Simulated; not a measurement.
Geometry relaxation, with input and output: C$_{21}$O (part 3 of 3)

Continued. System: C$_{21}$O (slab, 22 atoms in the cell). Method: DFT PBE, scalar-relativistic, plane waves, PAW, PAW set soft_1, no spin polarisation; cutoff 420 eV, 5×8×1 k-mesh, Gaussian smearing of 0.05 eV. The structure derives from an entry of the Crystallography Open Database. The input holds or restrains some coordinates.

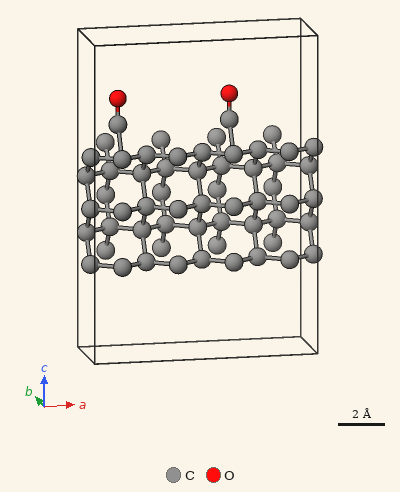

Figure 1. The geometry at step 4 of the log (ball-and-stick view of the 2 × 1 repeat of the cell, with the vacuum cut short, seen slightly off an axis).

**Output, continued**
```
  k-point 2: bands = ["-22.2792", "-20.9939", "-19.2291", "-17.0435", "-16.6566", "-16.5832", "-16.3581", "-15.2042", "-14.9507", "-14.9435", "-13.1860", "-12.4277", "-11.8761", "-11.8641", "-11.7436", "-10.9662", "-10.7176", "-10.7044", "-9.4472", "-8.6587", "-7.7160", "-7.4221", "-7.0930", "-6.9824", "-6.9180", "-6.6695", "-6.4378", "-6.2616", "-5.7529", "-5.7310", "-5.4242", "-5.3651", "-5.0018", "-4.7746", "-4.6697", "-4.4134", "-3.7152", "-3.4538", "-2.8525", "-1.9152", "-1.7293", "-1.2371", "-1.0325", "-0.4777", "0.0832", "0.0938", "0.3297", "1.1334", "3.4321", "4.4309", "5.1870", "5.7638", "6.1090", "6.1700", "6.2138", "6.4145", "6.6652", "6.9653", "7.0246", "7.1346", "7.3794", "7.6117", "7.6141", "8.1771", "8.4313", "8.5148", "8.9264"]
  k-point 14: bands = ["-22.2505", "-18.9651", "-18.3719", "-18.0778", "-17.5253", "-17.2513", "-16.6932", "-16.3400", "-15.8760", "-15.0704", "-14.2277", "-12.0212", "-11.5432", "-10.9119", "-10.8655", "-10.4784", "-10.1075", "-9.4397", "-9.0388", "-8.6344", "-8.3303", "-8.1810", "-7.8300", "-7.5374", "-7.3509", "-7.0312", "-6.8013", "-6.5480", "-6.3598", "-5.5546", "-5.4721", "-5.2051", "-4.7690", "-4.5317", "-4.3928", "-4.0847", "-3.8246", "-3.8022", "-3.5809", "-3.4415", "-1.9906", "-1.1325", "-0.6610", "-0.0327", "0.0080", "0.1270", "0.3405", "0.7919", "2.9853", "5.3389", "5.6482", "7.5706", "7.5905", "7.7550", "7.8475", "7.9656", "8.1571", "8.4778", "8.5890", "8.6514", "8.7170", "8.7800", "9.0348", "9.1274", "9.2576", "9.3711", "9.5933"]
--- Relaxed structure (6 steps of the walk, 6 accepted, 0 SCFs on fresh bases) ---
  F+E_penalty+E_count = -5818.30530353 eV   max|allowed force component| = 1.720e-2 eV/Å
  atoms:
    - { symbol: C, position: [0.24999999999999997, 0.0, 0.18579554749999994] }
    - { symbol: C, position: [0.75, 0.0, 0.18579554749999994] }
    - { symbol: C, position: [0.0, 0.24999999999999994, 0.18579554749999994] }
    - { symbol: C, position: [0.49999999999999994, 0.24999999999999994, 0.18579554749999994] }
    - { symbol: C, position: [0.0, 0.4999999999999999, 0.24444809489999997] }
    - { symbol: C, position: [0.49999999999999994, 0.4999999999999999, 0.24444809489999997] }
    - { symbol: C, position: [0.24999999999999997, 0.7499999999999998, 0.24444809489999997] }
    - { symbol: C, position: [0.75, 0.7499999999999998, 0.24444809489999997] }
    - { symbol: C, position: [0.24999999999999997, 0.0024640199999999995, 0.30282627049999994] }
    - { symbol: C, position: [0.75, 0.0024640199999999995, 0.30282627049999994] }
    - { symbol: C, position: [0.0, 0.24753597999999996, 0.30282627049999994] }
    - { symbol: C, position: [0.49999999999999994, 0.24753597999999996, 0.30282627049999994] }
    - { symbol: C, position: [0.0, 0.5097084337999999, 0.36310877739999997] }
    - { symbol: C, position: [0.49999999999999994, 0.5097084337999999, 0.36310877739999997] }
    - { symbol: C, position: [0.24999999999999997, 0.7402915661999999, 0.36310877739999997] }
    - { symbol: C, position: [0.75, 0.7402915661999999, 0.36310877739999997] }
    - { symbol: C, position: [0.24999999999999997, 0.029493193199999997, 0.41242158109999993] }
    - { symbol: C, position: [0.75, 0.029493193199999997, 0.41242158109999993] }
    - { symbol: C, position: [0.0, 0.22050680679999995, 0.41242158109999993] }
    - { symbol: C, position: [0.49999999999999994, 0.22050680679999995, 0.41242158109999993] }
    - { symbol: C, position: [0.24999999999999997, 0.27949319319999993, 0.4773833715982558] }
    - { symbol: O, position: [0.24999999999999997, 0.27949319319999993, 0.532282649686918] }
```

**Trajectory as extended XYZ (Å, eV, eV/Å), 6 frames, from step=1 to step=6**
```
22
Lattice="5.0509 0.0000 0.0000 0.0000 3.5715 0.0000 0.0000 0.0000 21.5290" Properties=species:S:1:pos:R:3:forces:R:3 step=1 energy=-5817.87678
C     1.2627    0.0000    4.0000    0.0000   4.7545   1.1759
C     3.7882    0.0000    4.0000    0.0000   4.3877   1.1474
C     0.0000    0.8929    4.0000    0.0483  -4.5509   1.0919
C     2.5255    0.8929    4.0000   -0.0483  -4.5509   1.0919
C     0.0000    1.7858    5.2627   -0.0325   0.9265  -1.2359
C     2.5255    1.7858    5.2627    0.0325   0.9265  -1.2359
C     1.2627    2.6787    5.2627    0.0000  -1.0304  -1.2139
C     3.7882    2.6787    5.2627    0.0000  -0.9890  -1.0791
C     1.2627    0.0088    6.5196    0.0000  -0.0955   0.1566
C     3.7882    0.0088    6.5196    0.0000   0.1423  -0.2106
C     0.0000    0.8841    6.5196   -0.0888   0.2455   0.1455
C     2.5255    0.8841    6.5196    0.0888   0.2455   0.1455
C     0.0000    1.8204    7.8174   -0.1557  -0.4754  -1.8249
C     2.5255    1.8204    7.8174    0.1557  -0.4754  -1.8249
C     1.2627    2.6440    7.8174    0.0000  -0.4413  -0.6197
C     3.7882    2.6440    7.8174    0.0000   0.6772   0.0561
C     1.2627    0.1053    8.8790    0.0000  -4.6377  -3.0589
C     3.7882    0.1053    8.8790    0.0000  -0.5770   0.9978
C     0.0000    0.7876    8.8790    0.6534   2.7260   1.2387
C     2.5255    0.7876    8.8790   -0.6534   2.7260   1.2387
C     1.2627    0.9982   10.0572    0.0000  -0.3954  -1.1425
O     1.2627    0.9982   11.2072    0.0000   0.4613   4.9599
22
Lattice="5.0509 0.0000 0.0000 0.0000 3.5715 0.0000 0.0000 0.0000 21.5290" Properties=species:S:1:pos:R:3:forces:R:3 step=2 energy=-5818.15933
C     1.2627    0.0000    4.0000    0.0000   4.7454   1.1845
C     3.7882    0.0000    4.0000    0.0000   4.3736   1.1542
C     0.0000    0.8929    4.0000    0.0506  -4.5383   1.0936
C     2.5255    0.8929    4.0000   -0.0506  -4.5383   1.0936
C     0.0000    1.7858    5.2627   -0.0337   0.9286  -1.2362
C     2.5255    1.7858    5.2627    0.0337   0.9286  -1.2362
C     1.2627    2.6787    5.2627    0.0000  -1.0337  -1.2159
C     3.7882    2.6787    5.2627    0.0000  -0.9814  -1.0760
C     1.2627    0.0088    6.5196    0.0000  -0.0837   0.1679
C     3.7882    0.0088    6.5196    0.0000   0.1180  -0.2287
C     0.0000    0.8841    6.5196   -0.0940   0.2356   0.1659
C     2.5255    0.8841    6.5196    0.0940   0.2356   0.1659
C     0.0000    1.8204    7.8174   -0.1286  -0.4405  -1.7606
C     2.5255    1.8204    7.8174    0.1286  -0.4405  -1.7606
C     1.2627    2.6440    7.8174    0.0000  -0.4557  -0.5831
C     3.7882    2.6440    7.8174    0.0000   0.6726   0.0625
C     1.2627    0.1053    8.8790    0.0000  -3.9895  -2.1293
C     3.7882    0.1053    8.8790    0.0000  -0.5336   0.9650
C     0.0000    0.7876    8.8790    0.7378   2.5493   1.5376
C     2.5255    0.7876    8.8790   -0.7378   2.5493   1.5376
C     1.2627    0.9982   10.1168    0.0000  -0.5271   1.5878
O     1.2627    0.9982   11.3079    0.0000   0.2286   0.5097
22
Lattice="5.0509 0.0000 0.0000 0.0000 3.5715 0.0000 0.0000 0.0000 21.5290" Properties=species:S:1:pos:R:3:forces:R:3 step=3 energy=-5818.27116
C     1.2627    0.0000    4.0000    0.0000   4.7368   1.2074
C     3.7882    0.0000    4.0000    0.0000   4.3555   1.1572
C     0.0000    0.8929    4.0000    0.0489  -4.5225   1.0987
C     2.5255    0.8929    4.0000   -0.0489  -4.5225   1.0987
C     0.0000    1.7858    5.2627   -0.0370   0.9354  -1.2417
C     2.5255    1.7858    5.2627    0.0370   0.9354  -1.2417
C     1.2627    2.6787    5.2627    0.0000  -1.0436  -1.2290
C     3.7882    2.6787    5.2627    0.0000  -0.9695  -1.0706
C     1.2627    0.0088    6.5196    0.0000  -0.0590   0.1735
C     3.7882    0.0088    6.5196    0.0000   0.0781  -0.2379
C     0.0000    0.8841    6.5196   -0.0994   0.2127   0.1871
C     2.5255    0.8841    6.5196    0.0994   0.2127   0.1871
C     0.0000    1.8204    7.8174   -0.0946  -0.3899  -1.6737
C     2.5255    1.8204    7.8174    0.0946  -0.3899  -1.6737
C     1.2627    2.6440    7.8174    0.0000  -0.4151  -0.5774
C     3.7882    2.6440    7.8174    0.0000   0.6379   0.0611
C     1.2627    0.1053    8.8790    0.0000  -3.4484  -1.3790
C     3.7882    0.1053    8.8790    0.0000  -0.4679   0.9566
C     0.0000    0.7876    8.8790    0.6561   2.2578   1.7121
C     2.5255    0.7876    8.8790   -0.6561   2.2578   1.7121
C     1.2627    0.9982   10.1970    0.0000  -0.4335   1.3370
O     1.2627    0.9982   11.3932    0.0000   0.0427  -0.5612
22
Lattice="5.0509 0.0000 0.0000 0.0000 3.5715 0.0000 0.0000 0.0000 21.5290" Properties=species:S:1:pos:R:3:forces:R:3 step=4 energy=-5818.30490
C     1.2627    0.0000    4.0000    0.0000   4.7161   1.2281
C     3.7882    0.0000    4.0000    0.0000   4.3261   1.1465
C     0.0000    0.8929    4.0000    0.0450  -4.4966   1.1010
C     2.5255    0.8929    4.0000   -0.0450  -4.4966   1.1010
C     0.0000    1.7858    5.2627   -0.0406   0.9434  -1.2429
C     2.5255    1.7858    5.2627    0.0406   0.9434  -1.2429
C     1.2627    2.6787    5.2627    0.0000  -1.0549  -1.2425
C     3.7882    2.6787    5.2627    0.0000  -0.9566  -1.0602
C     1.2627    0.0088    6.5196    0.0000  -0.0345   0.1659
C     3.7882    0.0088    6.5196    0.0000   0.0413  -0.2358
C     0.0000    0.8841    6.5196   -0.1024   0.1882   0.1966
C     2.5255    0.8841    6.5196    0.1024   0.1882   0.1966
C     0.0000    1.8204    7.8174   -0.0749  -0.3574  -1.5889
C     2.5255    1.8204    7.8174    0.0749  -0.3574  -1.5889
C     1.2627    2.6440    7.8174    0.0000  -0.3208  -0.5839
C     3.7882    2.6440    7.8174    0.0000   0.5924   0.0523
C     1.2627    0.1053    8.8790    0.0000  -3.1696  -0.9751
C     3.7882    0.1053    8.8790    0.0000  -0.3868   0.9612
C     0.0000    0.7876    8.8790    0.4920   1.9907   1.7638
C     2.5255    0.7876    8.8790   -0.4920   1.9907   1.7638
C     1.2627    0.9982   10.2694    0.0000  -0.2100   0.0322
O     1.2627    0.9982   11.4512    0.0000  -0.0792   0.0548
22
Lattice="5.0509 0.0000 0.0000 0.0000 3.5715 0.0000 0.0000 0.0000 21.5290" Properties=species:S:1:pos:R:3:forces:R:3 step=5 energy=-5818.30491
C     1.2627    0.0000    4.0000    0.0000   4.7158   1.2278
C     3.7882    0.0000    4.0000    0.0000   4.3257   1.1460
C     0.0000    0.8929    4.0000    0.0450  -4.4966   1.1013
C     2.5255    0.8929    4.0000   -0.0450  -4.4966   1.1013
C     0.0000    1.7858    5.2627   -0.0407   0.9434  -1.2429
C     2.5255    1.7858    5.2627    0.0407   0.9434  -1.2429
C     1.2627    2.6787    5.2627    0.0000  -1.0544  -1.2424
C     3.7882    2.6787    5.2627    0.0000  -0.9561  -1.0598
C     1.2627    0.0088    6.5196    0.0000  -0.0351   0.1656
C     3.7882    0.0088    6.5196    0.0000   0.0409  -0.2360
C     0.0000    0.8841    6.5196   -0.1025   0.1884   0.1964
C     2.5255    0.8841    6.5196    0.1025   0.1884   0.1964
C     0.0000    1.8204    7.8174   -0.0751  -0.3580  -1.5887
C     2.5255    1.8204    7.8174    0.0751  -0.3580  -1.5887
C     1.2627    2.6440    7.8174    0.0000  -0.3216  -0.5841
C     3.7882    2.6440    7.8174    0.0000   0.5916   0.0515
C     1.2627    0.1053    8.8790    0.0000  -3.1698  -0.9747
C     3.7882    0.1053    8.8790    0.0000  -0.3849   0.9607
C     0.0000    0.7876    8.8790    0.4911   1.9916   1.7635
C     2.5255    0.7876    8.8790   -0.4911   1.9916   1.7635
C     1.2627    0.9982   10.2694    0.0000  -0.2108   0.0312
O     1.2627    0.9982   11.4512    0.0000  -0.0790   0.0550
22
Lattice="5.0509 0.0000 0.0000 0.0000 3.5715 0.0000 0.0000 0.0000 21.5290" Properties=species:S:1:pos:R:3:forces:R:3 step=6 energy=-5818.30530
C     1.2627    0.0000    4.0000    0.0000   4.7133   1.2297
C     3.7882    0.0000    4.0000    0.0000   4.3216   1.1441
C     0.0000    0.8929    4.0000    0.0447  -4.4933   1.1013
C     2.5255    0.8929    4.0000   -0.0447  -4.4933   1.1013
C     0.0000    1.7858    5.2627   -0.0412   0.9443  -1.2426
C     2.5255    1.7858    5.2627    0.0412   0.9443  -1.2426
C     1.2627    2.6787    5.2627    0.0000  -1.0557  -1.2438
C     3.7882    2.6787    5.2627    0.0000  -0.9545  -1.0582
C     1.2627    0.0088    6.5196    0.0000  -0.0328   0.1639
C     3.7882    0.0088    6.5196    0.0000   0.0373  -0.2355
C     0.0000    0.8841    6.5196   -0.1028   0.1858   0.1969
C     2.5255    0.8841    6.5196    0.1028   0.1858   0.1969
C     0.0000    1.8204    7.8174   -0.0741  -0.3561  -1.5785
C     2.5255    1.8204    7.8174    0.0741  -0.3561  -1.5785
C     1.2627    2.6440    7.8174    0.0000  -0.3075  -0.5840
C     3.7882    2.6440    7.8174    0.0000   0.5863   0.0502
C     1.2627    0.1053    8.8790    0.0000  -3.1436  -0.9313
C     3.7882    0.1053    8.8790    0.0000  -0.3736   0.9601
C     0.0000    0.7876    8.8790    0.4735   1.9632   1.7700
C     2.5255    0.7876    8.8790   -0.4735   1.9632   1.7700
C     1.2627    0.9982   10.2776    0.0000  -0.1865   0.0172
O     1.2627    0.9982   11.4595    0.0000  -0.0923  -0.0069
```

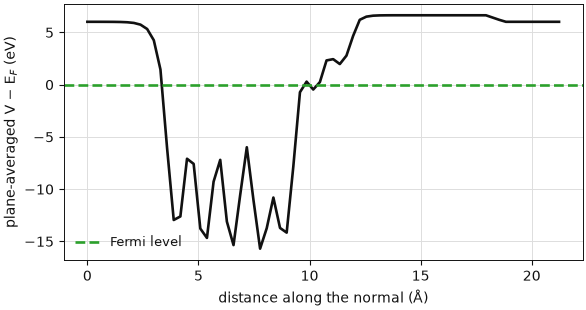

Figure 2. Plane average of the electrostatic potential energy of an electron across the cell, from the Fermi level. The vacuum level lies 6.64 eV above the Fermi level on the upper side and 6.02 eV on the lower.

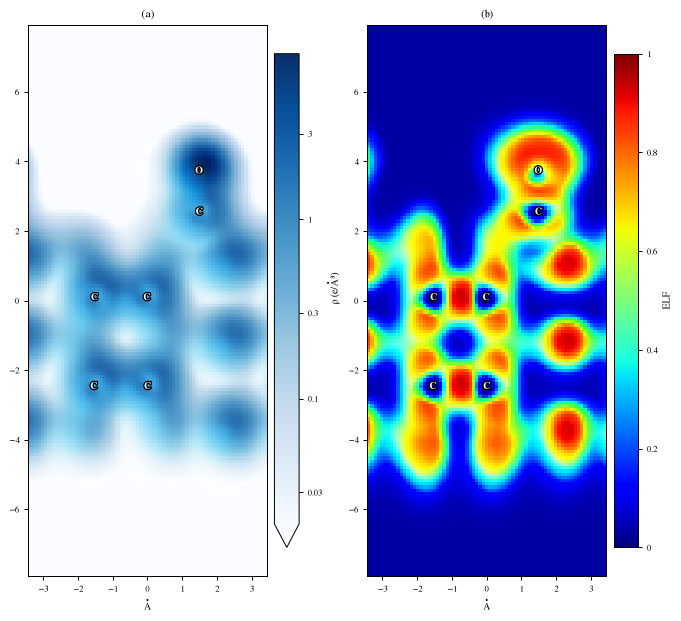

Figure 3. (a) valence charge density (pseudo); (b) electron localisation function on the (110) plane of the calculation cell, a cut from vacuum to vacuum. C–O (1.18 Å): the density is about 3.5 e/Å³ at the midpoint; the ELF peaks at about 0.85 between the atoms (inside overlapping PAW spheres, so only a guide); a double or triple bond. The density dies away to nearly zero in the vacuum. The fields are those of the smooth PAW valence density.

The run was set up as follows.

**Input**
```yaml
crystal:
  lattice:
    - [5.0509324483, 0.0, 0.0]
    - [0.0, 3.5715485855, 0.0]
    - [0.0, 0.0, 21.529041219]
  atoms:
    - { symbol: C, position: [0.25, 0.0, 0.1857955475] }
    - { symbol: C, position: [0.75, 0.0, 0.1857955475] }
    - { symbol: C, position: [0.0, 0.25, 0.1857955475] }
    - { symbol: C, position: [0.5, 0.25, 0.1857955475] }
    - { symbol: C, position: [0.0, 0.5, 0.2444480949] }
    - { symbol: C, position: [0.5, 0.5, 0.2444480949] }
    - { symbol: C, position: [0.25, 0.75, 0.2444480949] }
    - { symbol: C, position: [0.75, 0.75, 0.2444480949] }
    - { symbol: C, position: [0.25, 0.00246402, 0.3028262705] }
    - { symbol: C, position: [0.75, 0.00246402, 0.3028262705] }
    - { symbol: C, position: [0.0, 0.24753598, 0.3028262705] }
    - { symbol: C, position: [0.5, 0.24753598, 0.3028262705] }
    - { symbol: C, position: [0.0, 0.5097084338, 0.3631087774] }
    - { symbol: C, position: [0.5, 0.5097084338, 0.3631087774] }
    - { symbol: C, position: [0.25, 0.7402915662, 0.3631087774] }
    - { symbol: C, position: [0.75, 0.7402915662, 0.3631087774] }
    - { symbol: C, position: [0.25, 0.0294931932, 0.4124215811] }
    - { symbol: C, position: [0.75, 0.0294931932, 0.4124215811] }
    - { symbol: C, position: [0.0, 0.2205068068, 0.4124215811] }
    - { symbol: C, position: [0.5, 0.2205068068, 0.4124215811] }
    - { symbol: C, position: [0.25, 0.2794931932, 0.467143779] }
    - { symbol: O, position: [0.25, 0.2794931932, 0.5205599989] }
basis:
  ecutwfc: 420
kpoints:
  mp_grid: { grid: [5, 8, 1] }
hamiltonian:
  xc: pbe
  pseudopotentials: { kind: paw, paw: { folder: soft_1 } }
scf:
  occupations: { method: gaussian, width: 0.05 }
output:
  forces: true
  eigenvalues: true
  write_density: true
  write_potential: true
  elf: true
  volumetric_format: npy
relax:
  adjacent_minimum: "off"
  f_tol: 0.025
  max_steps: 16
  constraints:
    - { sites: [0, 1, 2, 3, 4, 5, 6, 7, 8, 9, 10, 11, 12, 13, 14, 15, 16, 17, 18, 19] }
    - { sites: [20, 21], fix: xy }
efield:
  axis: 3
  dipole_correction: true
  ramp_width: 0.04
```

Command:
```bash
dft run input.yaml --threads 2 --pin off --max-ram 6144MiB --backend cpu --events-out ev --progress --plain --runs-dir out
```

**Summary**

- outcome: converged under the restraints of the input
- electrons treated: 90
- free energy: −5818.3053 eV
- work function, top face: 6.64 eV
- work function, bottom face: 6.02 eV
- Fermi energy: 0.104 eV
- gap on the k-point mesh: none (metallic)
- final volume: 388.38 Å³
- work function (upper face): 6.64 eV
- largest force (length of the vector) at the end, held atoms and coordinates included: 4.871 eV/Å
- hardware: 2 threads of Arm Neoverse N1, 98 GiB of memory available, shared host
- wall time: 5.2 min (CPU time 10 min)
- peak memory: 0.79 GiB

**Notes**

Warnings of the run: the exchange-correlation potential is rough where the density is thin.
